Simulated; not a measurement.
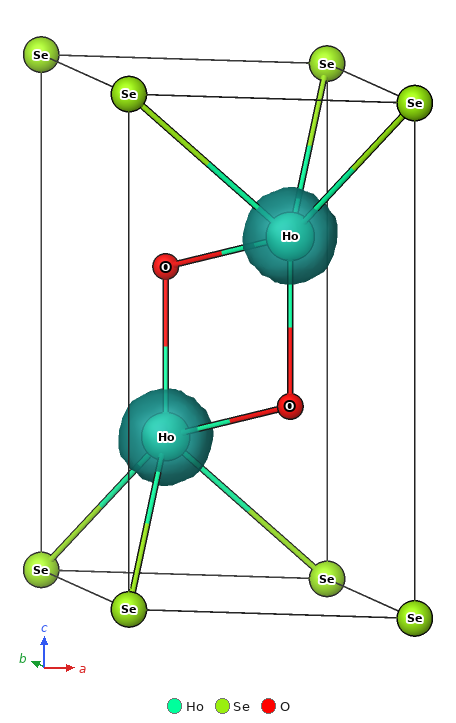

Figure 1: Ho2SeO2. Isosurfaces of the magnetisation density (up minus down) at +1 (teal) and −1 e/Å³ (pink), seen slightly off an axis. Sticks mark near contacts.

Space group P-3m1; the SCF solution may not be the lowest one; no Hubbard U on the f states and no spin–orbit coupling; the program warned that a lower state may break the symmetry and an open shell was started evenly filled; spin-polarised.

All numbers below come from Kohn-Sham DFT of a periodic cell, PBEsol, built-in PAW.

Q: Which atoms carry the moments, and with what signs?

A: The largest spin moments sit on Ho: +3.8 μB (×2) in one cell of 5 atoms, with smaller moments on other sites: Se (up to +0.09 μB) and O (up to +0.05 μB): parallel moments (a ferromagnetic arrangement) in this solution. The cell of the calculation (5 atoms) carries 8.0 μB of net spin moment. Only one sign reaches the isovalue.

Cost: a run of the PBEsol single point behind this (5 atoms in its input) took 1.8 min of wall time on one thread of Intel Xeon at 2.3 GHz, with a peak memory of 0.57 GiB. The host was shared, and the program was a development build.
